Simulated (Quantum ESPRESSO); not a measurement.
# GaP: band-structure run (part 2 of 2)

The same run, continued: GaP (P6₃mc, 4 atoms in the cell); Kohn-Sham DFT of a periodic cell, LDA, PseudoDojo 0.4.1 SR LDA standard, no spin polarisation (Quantum ESPRESSO 7.5); cutoff 1088.45 eV, 8×8×4 k-mesh, fermi-dirac of 0.05 eV. The structure derives from a Materials Project entry.

Geometry of the input (Å; fractional positions):
```
3.8417  0.0000  0.0000
-1.9209  3.3270  0.0000
0.0000  0.0000  6.3329
Ga 0.3333  0.6667  0.0001
Ga 0.6667  0.3333  0.5001
P  0.3333  0.6667  0.3739
P  0.6667  0.3333  0.8739
```

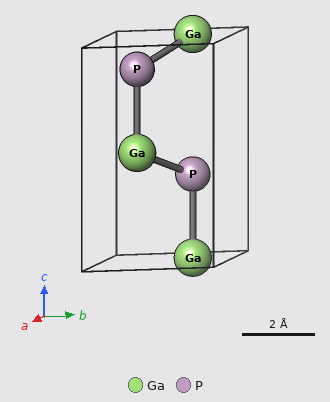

Figure 1. The input geometry (ball-and-stick view of the cell of the calculation, seen slightly off an axis).

### The program's output, continued
```
     End of self-consistent calculation

          k = 0.0000 0.0000 0.0000 (  6593 PWs)   bands (ev):

    -7.4065  -7.3293  -7.3251  -7.3251  -7.3110  -7.3110  -7.2409  -7.2409
    -7.2207  -7.2207  -5.1698  -3.1027   0.6320   6.2075   6.2075   7.2756
     7.4624   7.4624   8.6605   9.0790  11.0138  11.0138  11.3900  12.9023
    12.9023  15.3318

          k = 0.0000 0.0000 0.1517 (  6604 PWs)   bands (ev):

    -7.3957  -7.3413  -7.3235  -7.3235  -7.3136  -7.3136  -7.2375  -7.2375
    -7.2233  -7.2233  -4.9698  -3.5977   1.4976   5.6083   6.3550   6.3550
     7.2282   7.2282   8.8626   9.9872  11.2306  11.2306  11.5801  12.5077
    12.5077  15.5535

          k = 0.0000 0.0000-0.3033 (  6646 PWs)   bands (ev):

    -7.3691  -7.3691  -7.3190  -7.3190  -7.3190  -7.3190  -7.2299  -7.2299
    -7.2299  -7.2299  -4.3994  -4.3994   3.3782   3.3782   6.7511   6.7511
     6.7511   6.7511   9.4366   9.4366  11.7936  11.7936  11.7936  11.7936
    13.5284  13.5284

          k = 0.0000 0.1443 0.0000 (  6586 PWs)   bands (ev):

    -7.4110  -7.3392  -7.3243  -7.3203  -7.3054  -7.3050  -7.2433  -7.2405
    -7.2244  -7.2193  -4.9885  -2.9544   0.7293   4.9902   5.8897   6.1330
     7.0626   7.2490   9.5104   9.8874  10.9797  11.3943  11.7621  12.9468
    13.5111  14.2434

          k = 0.0000 0.1443 0.1517 (  6618 PWs)   bands (ev):

    -7.4012  -7.3517  -7.3201  -7.3185  -7.3079  -7.3076  -7.2402  -7.2371
    -7.2269  -7.2221  -4.7918  -3.4404   1.5574   5.1202   5.2288   6.0455
     6.5899   6.9872   9.6562  10.4163  11.1491  11.6745  11.8287  12.4602
    13.0999  14.9074

          k = 0.0000 0.1443-0.3033 (  6620 PWs)   bands (ev):

    -7.3772  -7.3772  -7.3138  -7.3138  -7.3134  -7.3134  -7.2333  -7.2333
    -7.2293  -7.2293  -4.2299  -4.2299   3.3053   3.3053   5.7668   5.7668
     6.4677   6.4677  10.1804  10.1804  11.5885  11.5885  12.3333  12.3333
    13.4122  13.4122

          k = 0.0000 0.2887 0.0000 (  6608 PWs)   bands (ev):

    -7.4225  -7.3697  -7.3149  -7.3107  -7.2910  -7.2907  -7.2490  -7.2369
    -7.2324  -7.2158  -4.4692  -2.5562   0.8722   3.4520   4.2556   5.3043
     6.3970   6.7828   9.3347  10.3693  11.6598  11.9664  12.0386  13.6343
    14.5300  14.9769

          k = 0.0000 0.2887 0.1517 (  6605 PWs)   bands (ev):

    -7.4148  -7.3776  -7.3115  -7.3078  -7.2946  -7.2938  -7.2456  -7.2342
    -7.2340  -7.2190  -4.2822  -3.0049   1.4859   3.6168   3.8823   5.4702
     6.2253   6.4909   9.1759  10.3064  11.1141  12.4397  12.7635  13.5081
    14.4803  14.5871

          k = 0.0000 0.2887-0.3033 (  6616 PWs)   bands (ev):

    -7.3963  -7.3963  -7.3032  -7.3032  -7.3007  -7.3007  -7.2392  -7.2392
    -7.2267  -7.2267  -3.7484  -3.7484   2.6004   2.6004   4.9726   4.9726
     5.9234   5.9234   9.7665   9.7665  11.7606  11.7606  13.4633  13.4633
    13.8793  13.8793

          k = 0.0000 0.4330 0.0000 (  6602 PWs)   bands (ev):

    -7.4342  -7.3981  -7.3066  -7.3043  -7.2782  -7.2759  -7.2549  -7.2390
    -7.2293  -7.2115  -3.7095  -2.1565   0.6301   2.5500   3.0341   4.8527
     5.4853   6.3889   8.9797  10.2916  11.3207  12.0541  12.5179  14.3842
    15.1084  16.3677

          k = 0.0000 0.4330 0.1517 (  6613 PWs)   bands (ev):

    -7.4283  -7.4029  -7.3043  -7.2999  -7.2836  -7.2813  -7.2502  -7.2380
    -7.2275  -7.2149  -3.5438  -2.4786   0.8008   2.0847   3.6791   5.0240
     5.8105   6.0832   8.8782   9.5836  10.9461  12.3530  12.6829  13.8829
    15.8760  15.9523

          k = 0.0000 0.4330-0.3033 (  6580 PWs)   bands (ev):

    -7.4150  -7.4150  -7.2964  -7.2964  -7.2899  -7.2899  -7.2415  -7.2415
    -7.2220  -7.2220  -3.0809  -3.0809   1.3240   1.3240   5.0951   5.0951
     5.4930   5.4930   9.1991   9.1991  10.8312  10.8312  14.1831  14.1831
    15.5025  15.5025

          k = 0.0000-0.5774 0.0000 (  6616 PWs)   bands (ev):

    -7.4387  -7.4097  -7.3036  -7.3026  -7.2733  -7.2695  -7.2579  -7.2411
    -7.2251  -7.2094  -3.1629  -2.1713   0.5419   1.7124   3.2125   4.6895
     4.9466   6.2422   8.8405  10.1909  11.1505  12.0115  13.1973  13.7377
    15.4013  16.8545

          k = 0.0000-0.5774 0.1517 (  6588 PWs)   bands (ev):

    -7.4335  -7.4133  -7.3019  -7.2975  -7.2801  -7.2766  -7.2519  -7.2380
    -7.2237  -7.2127  -3.0286  -2.3134   0.4493   1.2789   3.9300   4.8624
     5.4576   5.9328   9.0147   9.0996  11.1306  11.7447  12.6755  13.7660
    16.3702  17.0348

          k = 0.0000-0.5774-0.3033 (  6580 PWs)   bands (ev):

    -7.4225  -7.4225  -7.2948  -7.2948  -7.2862  -7.2862  -7.2412  -7.2412
    -7.2192  -7.2192  -2.6801  -2.6801   0.6621   0.6621   5.2553   5.2553
     5.3360   5.3360   8.9922   8.9922  10.3887  10.3887  14.3094  14.3094
    15.7359  15.7359

          k = 0.1250 0.2165 0.0000 (  6607 PWs)   bands (ev):

    -7.4184  -7.3606  -7.3169  -7.3141  -7.2960  -7.2950  -7.2457  -7.2406
    -7.2284  -7.2179  -4.6376  -2.6787   0.8586   3.9274   4.7216   5.2731
     6.6708   6.6891  10.2823  10.3289  10.9573  11.8720  12.3581  12.8911
    13.7365  14.6689

          k = 0.1250 0.2165 0.1517 (  6592 PWs)   bands (ev):

    -7.4101  -7.3695  -7.3141  -7.3116  -7.2987  -7.2975  -7.2427  -7.2384
    -7.2296  -7.2211  -4.4472  -3.1423   1.5669   4.1423   4.2246   5.3612
     6.3701   6.3884  10.0167  10.4472  11.6577  11.9407  12.0472  12.6205
    14.4120  14.4827

          k = 0.1250 0.2165-0.3033 (  6632 PWs)   bands (ev):

    -7.3901  -7.3901  -7.3086  -7.3086  -7.3022  -7.3022  -7.2377  -7.2377
    -7.2279  -7.2279  -3.9034  -3.9034   2.9180   2.9180   5.1447   5.1447
     5.8193   5.8193  10.6408  10.6408  11.4185  11.4185  12.8053  12.8053
    13.6560  13.6560

          k = 0.1250 0.3608 0.0000 (  6594 PWs)   bands (ev):

    -7.4280  -7.3883  -7.3093  -7.3060  -7.2837  -7.2824  -7.2494  -7.2400
    -7.2304  -7.2153  -3.9876  -2.2539   0.8062   3.0994   3.2924   4.4061
     5.9233   6.0158  10.0547  10.9269  11.1453  12.2168  12.3143  13.8670
    14.3616  15.0416

          k = 0.1250 0.3608 0.1517 (  6602 PWs)   bands (ev):

    -7.4218  -7.3935  -7.3058  -7.3037  -7.2878  -7.2855  -7.2461  -7.2398
    -7.2289  -7.2188  -3.8120  -2.6411   1.1530   2.7100   3.7310   4.5873
     5.6585   6.1072   9.6326  10.6156  11.3592  12.0082  12.8029  13.4205
    14.3192  15.1001

          k = 0.1250 0.3608-0.3033 (  6604 PWs)   bands (ev):

    -7.4072  -7.4072  -7.2998  -7.2998  -7.2921  -7.2921  -7.2412  -7.2412
    -7.2250  -7.2250  -3.3149  -3.3149   1.8684   1.8684   4.9094   4.9094
     5.2668   5.2668  10.0944  10.0944  11.5210  11.5210  13.2318  13.2318
    14.2192  14.2192

          k = 0.1250 0.5052 0.0000 (  6593 PWs)   bands (ev):

    -7.4340  -7.4076  -7.3067  -7.2994  -7.2766  -7.2726  -7.2534  -7.2396
    -7.2284  -7.2127  -3.2271  -2.1074   0.6176   1.9458   3.1993   4.1149
     5.0786   5.6365   9.8945  10.5254  11.0575  12.4258  13.2681  14.0398
    15.2606  15.9130

          k = 0.1250 0.5052 0.1517 (  6595 PWs)   bands (ev):

    -7.4292  -7.4106  -7.3015  -7.2981  -7.2821  -7.2781  -7.2490  -7.2379
    -7.2268  -7.2163  -3.0856  -2.2881   0.5807   1.5038   3.7643   4.4403
     5.2390   5.6135   9.6134  10.1328  11.4270  11.7153  12.2512  14.5062
    15.5397  16.0953

          k = 0.1250 0.5052-0.3033 (  6594 PWs)   bands (ev):

    -7.4189  -7.4189  -7.2938  -7.2938  -7.2880  -7.2880  -7.2409  -7.2409
    -7.2226  -7.2226  -2.7101  -2.7101   0.8596   0.8596   4.5427   4.5427
     5.4772   5.4772   9.5583   9.5583  11.0359  11.0359  13.4495  13.4495
    15.6803  15.6803

          k = 0.2500 0.4330 0.0000 (  6596 PWs)   bands (ev):

    -7.4287  -7.4058  -7.3101  -7.2945  -7.2792  -7.2778  -7.2445  -7.2437
    -7.2296  -7.2172  -3.2833  -2.0546   0.7269   2.2038   3.3113   3.5038
     5.0854   5.2229  10.0477  11.5063  11.8757  12.6010  13.4369  14.2192
    14.5152  14.5819

          k = 0.2500 0.4330 0.1517 (  6590 PWs)   bands (ev):

    -7.4244  -7.4080  -7.3043  -7.2951  -7.2825  -7.2818  -7.2432  -7.2415
    -7.2279  -7.2213  -3.1359  -2.2706   0.7505   1.7589   3.4944   4.1818
     4.7103   5.6934  10.2183  10.6786  11.6346  12.5056  12.8847  13.7146
    14.2339  15.2702

          k = 0.2500 0.4330-0.3033 (  6616 PWs)   bands (ev):

    -7.4152  -7.4152  -7.2944  -7.2944  -7.2882  -7.2882  -7.2405  -7.2405
    -7.2261  -7.2261  -2.7388  -2.7388   1.0932   1.0932   4.0147   4.0147
     5.4834   5.4834   9.9840   9.9840  12.2913  12.2913  13.0471  13.0471
    13.8962  13.8962

          k = 0.2500 0.5774 0.0000 (  6594 PWs)   bands (ev):

    -7.4262  -7.4149  -7.3110  -7.2878  -7.2790  -7.2759  -7.2457  -7.2370
    -7.2347  -7.2182  -2.7241  -2.2322   0.9456   1.5353   2.8791   3.9926
     4.6272   4.7362   9.6877  11.8408  12.0750  13.5684  13.7030  14.4383
    14.7966  15.4664

          k = 0.2500 0.5774 0.1517 (  6585 PWs)   bands (ev):

    -7.4233  -7.4153  -7.3045  -7.2891  -7.2828  -7.2798  -7.2432  -7.2353
    -7.2329  -7.2229  -2.6284  -2.2651   0.7309   1.1533   3.0889   4.3417
     4.6586   5.2428  10.2592  10.8490  11.2014  12.4693  13.4575  14.5423
    15.0020  15.6755

          k = 0.2500 0.5774-0.3033 (  6580 PWs)   bands (ev):

    -7.4181  -7.4181  -7.2913  -7.2913  -7.2877  -7.2877  -7.2379  -7.2379
    -7.2290  -7.2290  -2.4157  -2.4157   0.7005   0.7005   3.6341   3.6341
     5.6610   5.6610   9.7800   9.7800  12.2094  12.2094  13.0501  13.0501
    15.3651  15.3651

     the Fermi energy is     8.0741 ev

!    total energy              =    -333.39301375 Ry
     estimated scf accuracy    <          7.3E-11 Ry
     smearing contrib. (-TS)   =      -0.00000001 Ry
     internal energy E=F+TS    =    -333.39301374 Ry

     The total energy is F=E-TS. E is the sum of the following terms:
     one-electron contribution =    -154.69661159 Ry
     hartree contribution      =     104.62058586 Ry
     xc contribution           =     -90.53472147 Ry
     ewald contribution        =    -192.78226654 Ry

     convergence has been achieved in  10 iterations

     Forces acting on atoms (cartesian axes, Ry/au):

     atom    1 type  1   force =     0.00000000    0.00000000   -0.00034365
     atom    2 type  1   force =     0.00000000    0.00000000   -0.00034365
     atom    3 type  2   force =     0.00000000    0.00000000    0.00034365
     atom    4 type  2   force =    -0.00000000   -0.00000000    0.00034365

     Total force =     0.000687     Total SCF correction =     0.000002

     Computing stress (Cartesian axis) and pressure

          total   stress  (Ry/bohr**3)                   (kbar)     P=      -29.56
  -0.00020106  -0.00000000   0.00000000          -29.58       -0.00        0.00
   0.00000000  -0.00020106   0.00000000            0.00      -29.58        0.00
   0.00000000   0.00000000  -0.00020067            0.00        0.00      -29.52

=------------------------------------------------------------------------------=
   JOB DONE.
=------------------------------------------------------------------------------=
```

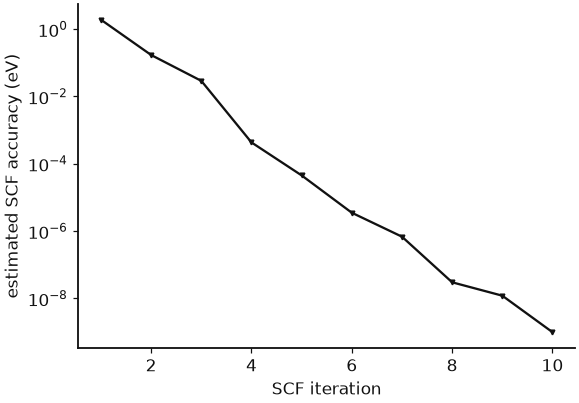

Figure 2. Convergence of the self-consistent field: estimated SCF accuracy against the iteration. The field takes 10 iterations in all.

Cost: the LDA band structure behind this (4 atoms in its input) took 4.3 min on one thread of Arm Neoverse V1. The host was shared with other jobs.
